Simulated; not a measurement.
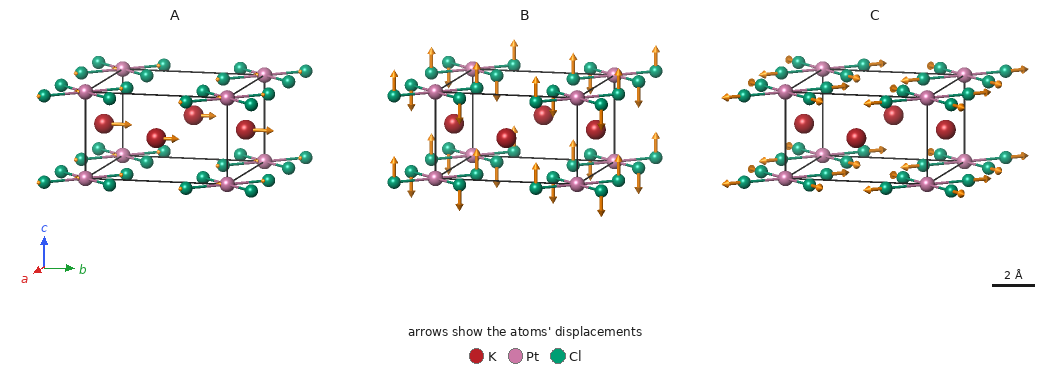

Modes of solid K₂PtCl₄, space group P4/mmm (No. 123), at the zone centre (one member of each degenerate set). The orange arrows are the displacements of the atoms (eigenvector over the root of the mass), of arbitrary overall length and sign. A ball-and-stick model of the cell of the calculation, seen slightly off an axis. Only the shorter bonds are drawn.

Method: DFT PBE, scalar-relativistic, plane waves, PAW.

Frequencies are those without the non-analytic (LO–TO) term.

Give the symmetry species and the selection rules of each.

A is E_u, infrared-active by symmetry (75 cm⁻¹). B is B₁u, silent by symmetry (neither infrared- nor Raman-active) (108 cm⁻¹). C is A₁g, Raman-active by symmetry (316 cm⁻¹). The crystal has a centre of inversion, so no mode is both.

The PBE phonon run behind this took 30 s on 2 threads of Intel Xeon 6975P-C (Granite Rapids), with a peak memory of 0.73 GiB. The host was shared, so the time is rough. The program was a development build.
